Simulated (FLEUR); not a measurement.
# FeO: 5 runs along one coordinate

System: FeO (R-3m, 2 atoms in the cell).
Method: Kohn-Sham DFT of a periodic cell, LDA, all-electron, spin-polarised (FLEUR MaX-R8.1 (later development tree)).

The 5 runs differ only in the geometry, by an even scaling of the cell at fixed fractional positions. The structure derives from an entry of the Crystallography Open Database.

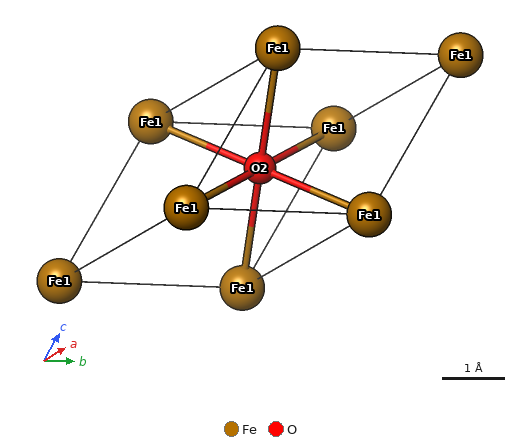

Figure 1. The structure of run 3 (ball-and-stick view of the reduced cell, seen at an oblique angle; atoms are numbered from 1 in the order of the input). An atom can appear more than once, as a periodic image.

**Input of run 3**
```
<?xml version="1.0" encoding="UTF-8" standalone="no"?>
<fleurInput fleurInputVersion="0.39">
   <comment>
      FeO                                                                                                 
   </comment>
   <calculationSetup>
      <cutoffs Kmax="4.71" Gmax="14.6" GmaxXC="14.6" numbands="0"/>
      <scfLoop itmax="60" minDistance="0.00001" maxIterBroyd="15" imix="Anderson" alpha="0.05" precondParam="0.0" spinf="2.0" sdNocoIR="T"/>
      <coreElectrons ctail="T" frcor="F" kcrel="0" coretail_lmax="0"/>
      <xcFunctional name="vwn" relativisticCorrections="F"/>
      <magnetism jspins="2"/>
      <soc l_soc="F" theta="0.0" phi="0.0" spav="F"/>
      <expertModes spex="0" secvar="F"/>
      <geometryOptimization l_f="F" forcealpha="1.0" forcemix="BFGS" epsdisp="0.00001" epsforce="0.00001"/>
      <ldaU l_linMix="F" mixParam="0.05" spinf="1.0"/>
   </calculationSetup>
   <cell>
      <bzIntegration valenceElectrons="22.0" mode="hist" fermiSmearingEnergy="0.00183747">
         <kPointListSelection listName="default-1"/>
         <!-- k-points included here -->
         <xi:include xmlns:xi="http://www.w3.org/2001/XInclude" href="kpts.xml"> </xi:include>
      </bzIntegration>
      <!-- symmetry operations included here -->
      <xi:include xmlns:xi="http://www.w3.org/2001/XInclude" href="sym.xml"> </xi:include>
      <bulkLattice scale="1.0000000000">
         <bravaisMatrix>
            <row-1>    2.8701555376648544     1.6570850722987371     4.7613110176573485</row-1>
            <row-2>   -2.8701555376648544     1.6570850722987371     4.7613110176573485</row-2>
            <row-3>    0.0000000000000000    -3.3141701445974743     4.7613110176573485</row-3>
         </bravaisMatrix>
      </bulkLattice>
   </cell>
   <atomSpecies>
      <species name="Iron (Fe) 3.000" element="Fe" atomicNumber="26">
         <mtSphere radius="2.08" gridPoints="707" logIncrement="0.017"/>
         <atomicCutoffs lmax="9" lnonsphr="9"/>
         <electronConfig flipSpins="F">
            <coreConfig>(1s1/2) (2s1/2) (2p1/2) (2p3/2)</coreConfig>
            <valenceConfig>(3s1/2) (3p1/2) (3p3/2) (4s1/2) (3d3/2) (3d5/2)</valenceConfig>
            <stateOccupation state="(3d3/2)" spinUp="1.5" spinDown="0.9"/>
            <stateOccupation state="(3d5/2)" spinUp="3.0" spinDown="0.6"/>
         </electronConfig>
         <energyParameters s="4" p="4" d="3" f="4"/>
         <lo type="SCLO" l="0" n="3" eDeriv="0"/>
         <lo type="SCLO" l="1" n="3" eDeriv="0"/>
         <lo type="SCLO" l="1" n="3" eDeriv="1"/>
         <lo type="SCLO" l="2" n="3" eDeriv="2"/>
         <lo type="SCLO" l="3" n="4" eDeriv="2"/>
      </species>
      <species name="Oxygen (O)" element="O" atomicNumber="8">
         <mtSphere radius="1.59" gridPoints="543" logIncrement="0.02"/>
         <atomicCutoffs lmax="8" lnonsphr="8"/>
         <electronConfig flipSpins="F">
            <coreConfig>(1s1/2)</coreConfig>
            <valenceConfig>(2s1/2) (2p1/2) (2p3/2)</valenceConfig>
            <stateOccupation state="(2p1/2)" spinUp="0.666667" spinDown="0.666667"/>
            <stateOccupation state="(2p3/2)" spinUp="1.333333" spinDown="1.333333"/>
         </electronConfig>
         <energyParameters s="2" p="2" d="3" f="4"/>
         <lo type="SCLO" l="0" n="2" eDeriv="2"/>
         <lo type="SCLO" l="1" n="2" eDeriv="2"/>
         <lo type="SCLO" l="2" n="3" eDeriv="2"/>
      </species>
   </atomSpecies>
   <atomGroups>
      <atomGroup species="Iron (Fe) 3.000">
         <relPos label="                   1">.0000000000 .0000000000 .0000000000</relPos>
         <force calculate="T" relaxXYZ="TTT"/>
      </atomGroup>
      <atomGroup species="Oxygen (O)">
         <relPos label="                   2">1.000/2.000 1.000/2.000 1.000/2.000</relPos>
         <force calculate="T" relaxXYZ="TTT"/>
      </atomGroup>
   </atomGroups>
   <output dos="F" band="F" slice="F">
      <checks vchk="F" cdinf="F"/>
      <bandDOS minEnergy="-.5*Htr" maxEnergy="0.5*Htr" sigma="0.015" storeEVData="T"/>
      <vacuumDOS vacdos="F" integ="F" star="F" nstars="0" locx1="0.0" locy1="0.0" locx2="0.0" locy2="0.0" nstm="0" tworkf="0.0"/>
      <unfoldingBand unfoldBand="F" supercellX="1" supercellY="1" supercellZ="1"/>
      <plotting iplot="0" polar="F">
         <plot TwoD="T" vec1="  1.0  0.0  0.0" vec2="  0.0  1.0  0.0" vec3="  0.0  0.0  1.0" zero="  0.0  0.0  0.0" file="plot"/>
      </plotting>
      <chargeDensitySlicing numkpt="0" minEigenval="0.0" maxEigenval="0.0" nnne="0" pallst="F"/>
      <specialOutput eonly="F"/>
      <moessbauerParams electricFieldGradient="T" isomerShift="T" coreHyperfine="T" valenceHyperfine="T"/>
      <magneticCircularDichroism mcd="F" energyLo="-10.0" energyUp="0.0"/>
   </output>
  <!-- We include the file relax.xml here to enable relaxations (see documentation) -->
  <xi:include xmlns:xi="http://www.w3.org/2001/XInclude" href="relax.xml"> <xi:fallback/> </xi:include>
</fleurInput>
```

Command:
```bash
inpgen -f crystal.txt -profile fastHighL; fleur_MPI
```

Run 4 has the same physical settings and fractional positions; its lattice vectors (Å) are:
```
   1.538808    0.888431    2.552733
  -1.538808    0.888431    2.552733
   0.000000   -1.776862    2.552733
```

**Results, with one run withheld**

| run | volume per atom (Å³) | free energy per atom, from the lowest run given (meV) |
| --- | --- | --- |
| 1 | 9.463 | 0.00 |
| 2 | 9.664 | 10.03 |
| 3 | 10.067 | 43.57 |
| 4 | 10.470 | ? |
| 5 | 10.671 | 121.45 |

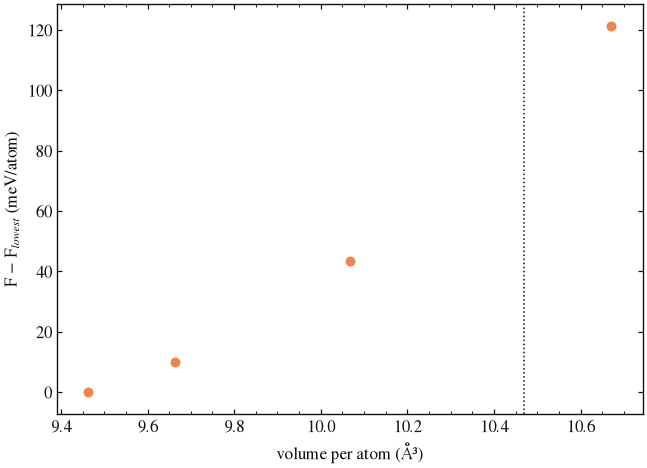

Figure 2. Free energy per atom of the runs given; the dotted line marks run 4.

Fit the runs given and predict run 4.

A quadratic polynomial in V^(−2/3) (the Birch–Murnaghan form), fitted to the 4 runs given, misses them by at most 0.04 meV per atom. With x = V^(−2/3) − 0.21618 Å⁻², it reads F = 32.027 − 6367.1 x + 2.7334e+05 x² (meV per atom). At run 4 it gives 92.38 meV per atom, and the run itself gives 92.36. The fit has no minimum inside this range.

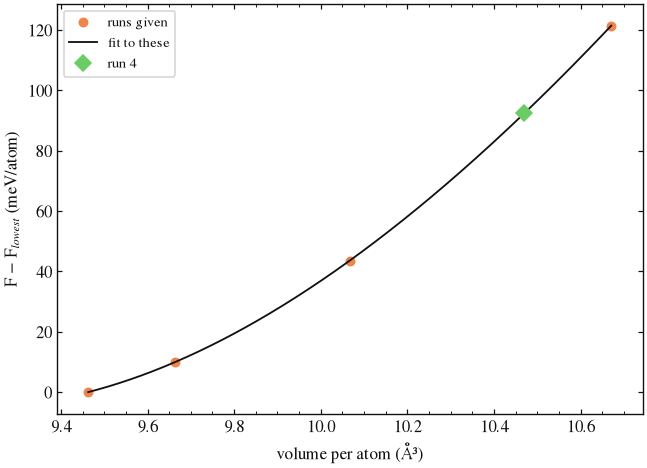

Figure 3. The fit and the withheld run.

**Output (run 4)**
```
Welcome to FLEUR        (www.flapw.de)
      MaX-Release 8.1          (www.max-centre.eu)

 ========== k-point set info ==========
 Selected k-point list: default-1
 k-point list type: mesh
 11 x 11 x 11
 Number of k points: 146

 ------------Calculation Setup---------------------------
 Number of MPI-tasks      :            1
 Number of PE/node        :            1
 Number of OMP-threads    :            1
 Most efficient MPI parallelization for:
           1           2          73         146
 Additional eigenvalue parallelization possible
 Number of basis functions:          335
 Approximate size of matrices (H+S) per k-point:         0.002 GB
 --------------------------------------------------------

 Iteration:     1   Distance:      26.43822191 me/bohr^3

 Iteration:     2   Distance:      25.01310688 me/bohr^3

 Iteration:     3   Distance:      11.36682804 me/bohr^3

 Iteration:     4   Distance:      18.04709455 me/bohr^3

 Iteration:     5   Distance:       9.47699087 me/bohr^3

 Iteration:     6   Distance:       3.81084816 me/bohr^3

 Iteration:     7   Distance:       2.80848185 me/bohr^3

 Iteration:     8   Distance:       1.87174677 me/bohr^3

 Iteration:     9   Distance:       0.50930856 me/bohr^3

 Iteration:    10   Distance:       0.06859434 me/bohr^3

 Iteration:    11   Distance:       0.04012072 me/bohr^3

 Iteration:    12   Distance:       0.03123716 me/bohr^3

 Iteration:    13   Distance:       0.03203354 me/bohr^3

 Iteration:    14   Distance:       0.00924897 me/bohr^3

 Iteration:    15   Distance:       0.00182673 me/bohr^3

 Iteration:    16   Distance:       0.00171970 me/bohr^3

 Iteration:    17   Distance:       0.00125040 me/bohr^3

 Iteration:    18   Distance:       0.00007714 me/bohr^3

 Iteration:    19   Distance:       0.00003534 me/bohr^3

 Iteration:    20   Distance:       0.00001939 me/bohr^3

 Iteration:    21   Distance:       0.00000836 me/bohr^3

 ********************************************************************
 Run finished successfully
 Stop message:
   all done
 ********************************************************************
```

Run times: 5 timed runs behind this (LDA equation of state; inputs of 2 atoms) took 6.4 to 7 min of wall time each (median 6.8 min), on one thread of Intel Xeon at 2.5 GHz (Skylake/Cascade Lake). The hosts were shared, so the times are rough.
